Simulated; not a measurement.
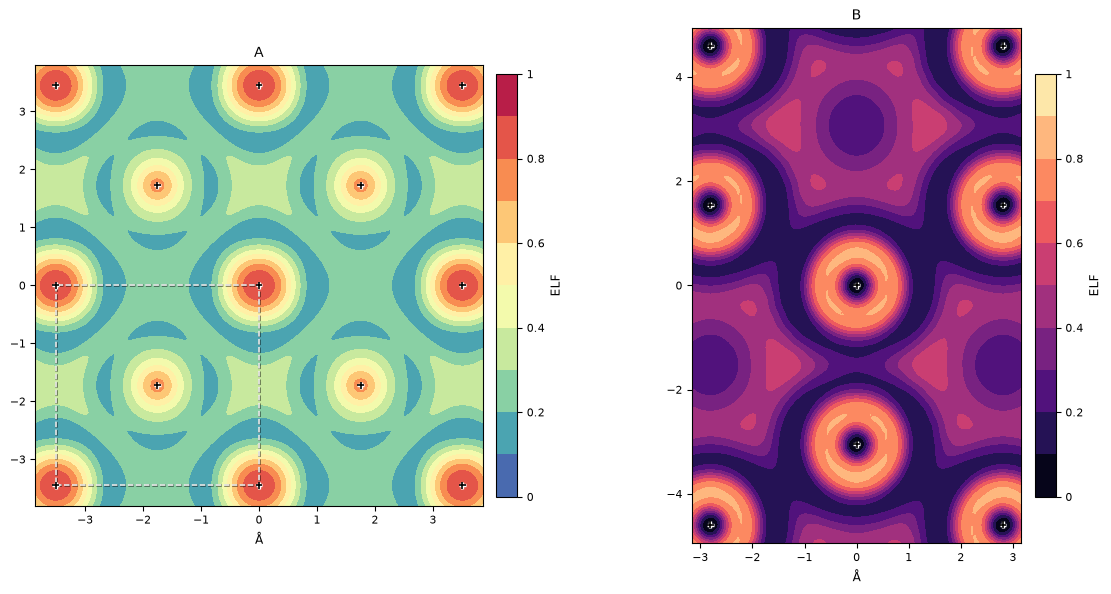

The electron localisation function of 2 systems, each on a plane through atoms (crosses mark nuclei in the plane).

These are results of an electronic-structure code, DFT PBEsol, scalar-relativistic, plane waves, PAW, not measurements.

System 1: Zr₂Rh, the (11̄0) plane of the conventional cell. Space group I4/mcm; changed on purpose from its base cell (volume × 1.03, shape and atoms relaxed); computed pressure about −4 GPa in this cell; computed without spin polarisation.

```yaml
crystal:
  lattice:
    - [6.49996, 0.00000, 0.00000]
    - [0.00000, 6.49996, 0.00000]
    - [0.00000, 0.00000, 5.61596]
  atoms:
    - { symbol: Zr, position: [0.16605, 0.66605, 0.00000] }
    - { symbol: Zr, position: [0.66605, 0.16605, 0.50000] }
    - { symbol: Zr, position: [0.33395, 0.16605, 0.00000] }
    - { symbol: Zr, position: [0.83395, 0.66605, 0.50000] }
    - { symbol: Zr, position: [0.83395, 0.33395, 0.00000] }
    - { symbol: Zr, position: [0.33395, 0.83395, 0.50000] }
    - { symbol: Zr, position: [0.16605, 0.33395, 0.50000] }
    - { symbol: Zr, position: [0.66605, 0.83395, 0.00000] }
    - { symbol: Rh, position: [0.00000, 0.00000, 0.25000] }
    - { symbol: Rh, position: [0.50000, 0.50000, 0.75000] }
    - { symbol: Rh, position: [0.00000, 0.00000, 0.75000] }
    - { symbol: Rh, position: [0.50000, 0.50000, 0.25000] }
```

System 2: FeNi, the (11̄0) plane of the conventional cell. Space group P4/mmm; changed on purpose from its base cell (volume × 0.97, shape and atoms relaxed); computed pressure about 7 GPa in this cell; spin-polarised.

```xyz
2
Lattice="2.4398 0.0000 0.0000 0.0000 2.4398 0.0000 0.0000 0.0000 3.5070" Properties=species:S:1:pos:R:3 pbc="T T T"
Fe    0.0000    0.0000    0.0000
Ni    1.2199    1.2199    1.7535
```

Question: Match each panel to its system.

Answer: Panel A is system 2, FeNi: the plane holds Fe and Ni. Fe–Ni (2.46 Å): the ELF is about 0.25 at the midpoint; no localised pair shows between them. Panel B is system 1, Zr₂Rh: the plane holds Zr. Zr–Zr (3.05 Å): the ELF is about 0.20 at the midpoint: no localised pair shows between them.

Timing: of two timed runs behind this (PBEsol fixed-volume relaxation; inputs of 2 to 6 atoms), the shorter needed 87 s of wall time and the longer 96 s, on one thread of Arm Neoverse V1 or Arm Neoverse V2. Launch command: `dft run input.yaml --threads 1 --pin off --max-ram 2560MiB --backend cpu --events-out ev --progress --plain --runs-dir out`. The hosts were shared, and the program was a development build.
